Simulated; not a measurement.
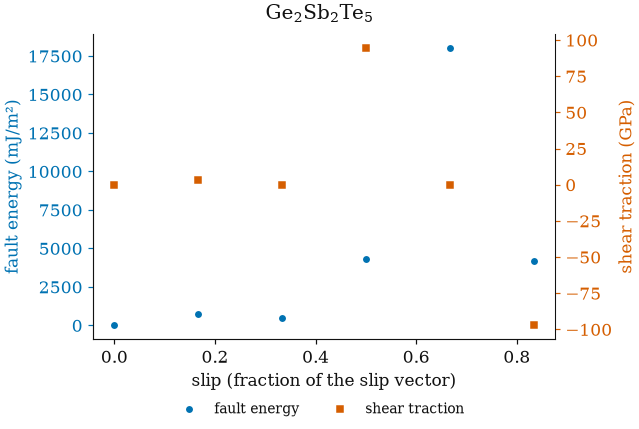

The plot gives the computed fault energy and shear traction against slip for Ge₂Sb₂Te₅, space group P-3m1 (No. 164).

The given structure:
```yaml
crystal:
  lattice:
    - [-4.20173, 0.00000, 0.00000]
    - [-2.10087, -3.63881, 0.00000]
    - [0.00000, 0.00000, 17.10608]
  atoms:
    - { symbol: Ge, position: [0.00000, 0.00000, 0.17031] }
    - { symbol: Ge, position: [0.00000, 0.00000, 0.49409] }
    - { symbol: Sb, position: [0.33333, 0.33333, 0.94889] }
    - { symbol: Sb, position: [0.66667, 0.66667, 0.71551] }
    - { symbol: Te, position: [0.00000, 0.00000, 0.83220] }
    - { symbol: Te, position: [0.33333, 0.33333, 0.61326] }
    - { symbol: Te, position: [0.66667, 0.66667, 0.05114] }
    - { symbol: Te, position: [0.33333, 0.33333, 0.25288] }
    - { symbol: Te, position: [0.66667, 0.66667, 0.41152] }
```

Method: rigid slide of a crystal across a plane by tilting cell vector c, one fault a cell, unrelaxed, by plane-wave density functional theory with PAW datasets, free energies less that of the undisturbed cell; scalar-relativistic. Level: PBEsol, no spin polarisation.

- wave cutoff: 420 eV
- k mesh: 11×11×3
- occupations: Gaussian
- smearing width: 0.15 eV
- k shift: (0, 0, 0) (mesh steps)
- start: relaxed
- height of the cut: 0 (fraction of cell vector c)
- slip vector: (1, 1) (multiples of cell vectors a and b)

How high is the barrier to slip, and is there a metastable fault?

Answer. The highest fault energy among the points, a lower bound to the barrier to rigid slip along this vector, is 18000 mJ/m² at slip 0.667; a local minimum of 472 mJ/m² at slip 0.333 lies on this line, which needn't make it a metastable fault.

Read off the course of the shear traction.

Answer. It goes from 0 GPa at slip 0.0000 to −97 GPa at 0.8333, not monotonically, with a high of 95 GPa at 0.5000.

Limits of the calculation: atoms far too close at some points of the scan.

Time and hardware: 6 of the runs behind this (PBEsol single point; inputs of 9 atoms) took 27 to 98 s of wall time each (median 94 s), on 2 threads of Intel Xeon Platinum 8375C (Ice Lake). Launch command: `dft run input.yaml --threads 2 --pin off --max-ram 5120MiB --backend cpu --events-out ev --progress --plain --runs-dir out`. The hosts were shared, so the times are rough. The program was a development build.
